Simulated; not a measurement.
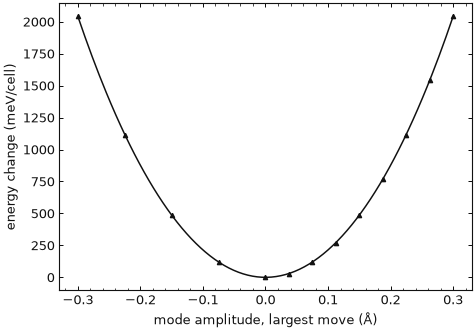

The figure shows the energy change against mode amplitude.

How it was computed, with an electronic-structure code: a normal mode of the cell frozen into a crystal at growing amplitude, by plane-wave density functional theory with PAW datasets, free energies less that of the undisturbed cell, pressure positive in compression; scalar-relativistic. Level: r2SCAN, no spin polarisation.

Q: For which of these solids was it computed?
A. SiC, F-43m (No. 216), 10.3 Å³/atom
B. Si, Ia-3 (No. 206), 18.4 Å³/atom
C. HfO₂, P4_2/mnm (No. 136), 12.6 Å³/atom

A: C, HfO₂: energy change from 0.0 meV/cell to 2041.5 meV/cell. The others give: Si, energy change from 0.0 meV/cell to 129.0 meV/cell; SiC, energy change from 0.0 meV/cell to 369.4 meV/cell.

For SiC, limits of the calculation: reference crystal is not relaxed.

Timing: 29 of the runs behind this (r2SCAN single point; inputs of 2 to 8 atoms) took 1.6 to 44 s of wall time each (median 7.2 s), on 1 to 2 threads of various AMD EPYC and Intel Xeon processors. The hosts were shared with other jobs. The program was a development build.
